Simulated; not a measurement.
K₃LuCl₆

Space group Fm-3m. The cell comes from a database of computed structures, not from a measurement.

Input

```
crystal:
  lattice:
    - [0.0, 5.48079012, 5.48079012]
    - [5.48079012, 0.0, 5.48079012]
    - [5.48079012, 5.48079012, 0.0]
  atoms:
    - { symbol: K, position: [0.75, 0.75, 0.75] }
    - { symbol: K, position: [0.25, 0.25, 0.25] }
    - { symbol: K, position: [0.5, 0.5, 0.5] }
    - { symbol: Lu, position: [0.0, 0.0, 0.0] }
    - { symbol: Cl, position: [0.76686118, 0.23313882, 0.23313882] }
    - { symbol: Cl, position: [0.23313882, 0.23313882, 0.76686118] }
    - { symbol: Cl, position: [0.23313882, 0.76686118, 0.76686118] }
    - { symbol: Cl, position: [0.23313882, 0.76686118, 0.23313882] }
    - { symbol: Cl, position: [0.76686118, 0.23313882, 0.76686118] }
    - { symbol: Cl, position: [0.76686118, 0.76686118, 0.23313882] }
basis:
  ecutwfc: 420
  fft_grid_basis: typed
kpoints:
  mp_grid: { grid: [6, 6, 6] }
hamiltonian:
  xc: pbe
  pseudopotentials: { kind: paw }
scf:
  occupations: { method: gaussian, width: 0.05 }
output:
  forces: true
  stress: true
  eigenvalues: true
  bader: true
  write_density: true
  volumetric_format: npy
  elf: true
```

Command:

```sh
dft run input.yaml --threads 1 --pin off --max-ram 3072MiB --backend cpu --events-out ev --progress --plain --runs-dir out
```

The picture shows the conventional cell (a = 10.96 Å, b = 10.96 Å, c = 10.96 Å, α = 90.00°, β = 90.00°, γ = 90.00°).

Method: DFT PBE, scalar-relativistic, plane waves, PAW.

Predict the deformation density (crystal less neutral atoms): where will charge gather?

Cl–Lu (2.56 Å): Δρ is +0.06 e/Å³ at the midpoint.
Cl–K (2.93 Å): Δρ is +0.008 e/Å³ at the midpoint, so little or no bond charge builds up halfway.
Over the whole cell, outside the masked cores, the largest gain, 0.12 e/Å³, lies 0.9 Å from a chlorine nucleus, and the largest loss lies at the edge of the masked core of Lu.
The rearranged charge, half the integral of |Δρ|, is about 0.19 e an atom.
Bader charges: K +0.82 to +0.92, Lu +2.06 and Cl −0.79 e.

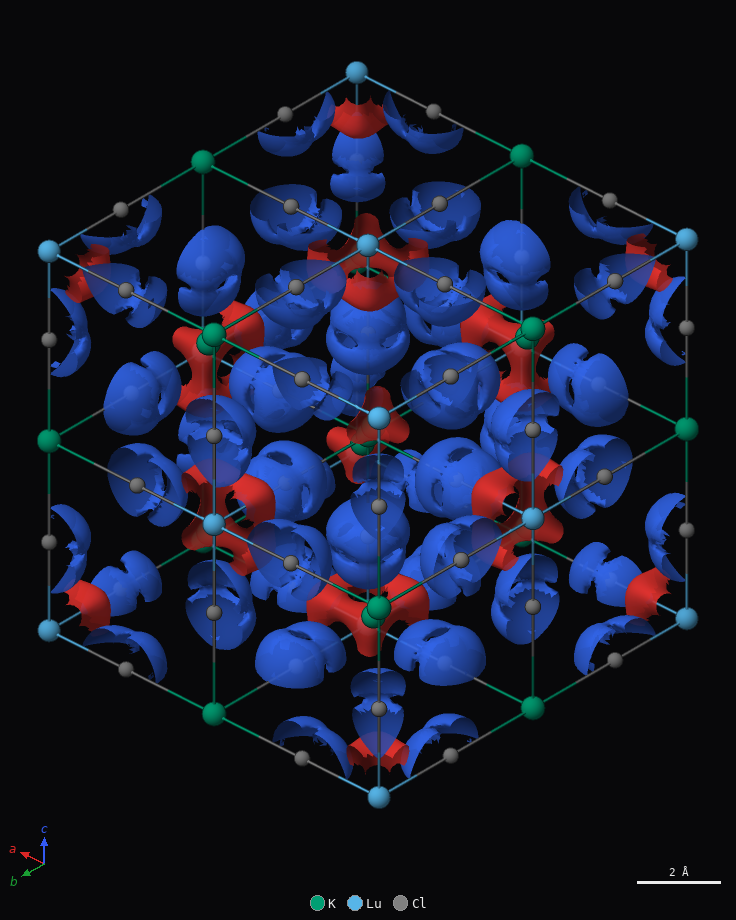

Computed deformation density: blue surfaces at +0.03 and red ones at −0.03 e/Å³, in the conventional cell seen at an oblique angle (the regions close to the nuclei are left out).

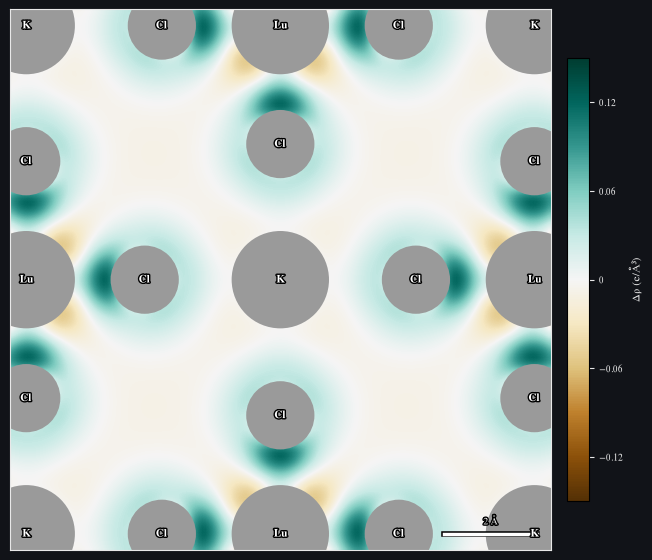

Computed deformation density: a map on the (100) plane of the conventional cell, with grey discs over the atomic cores.

Cores are masked to 1.0 Å (K), 1.0 Å (Lu) and 0.7 Å (Cl).

Core electrons are frozen (PAW), so the fields are smoothed inside the atomic spheres.

The run behind this (10 atoms in its input) took 68 s of wall time on one thread of Arm Neoverse V1, with a peak memory of 0.63 GiB. The host was shared, so the time is rough. The program was a development build.
